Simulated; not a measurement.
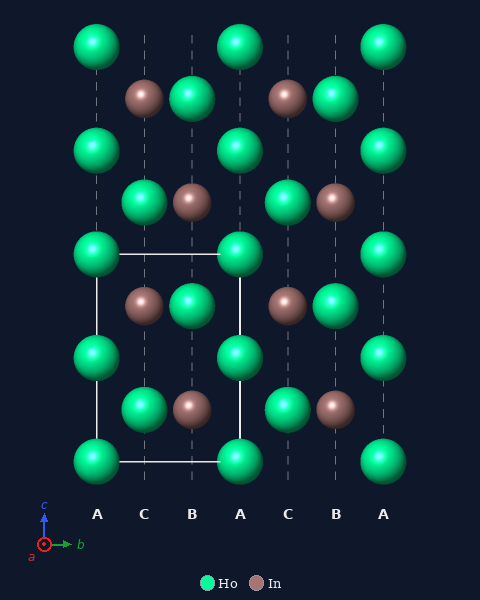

The picture looks along a close-packed row of the hexagonal mesh; c points upwards. The dashed lines mark the three columns A (0, 0), B (1/3, 2/3) and C (2/3, 1/3). The sequence starts with the first layer at or above the cell's origin.

System Ho2In; source of the atomic positions: a calculation's input that goes back to an entry of the Crystallography Open Database (an earlier step may have relaxed or displaced it).

Give the sequence of layers in one repeat, with element and column.

Ho(A) – In(B)+Ho(C) – Ho(A) – Ho(B)+In(C) (four layers in 6.66 Å).

Cost: the run behind this (6 atoms in its input) needed 17 min (wall time) on 2 threads (processor not recorded). The program was a development build.
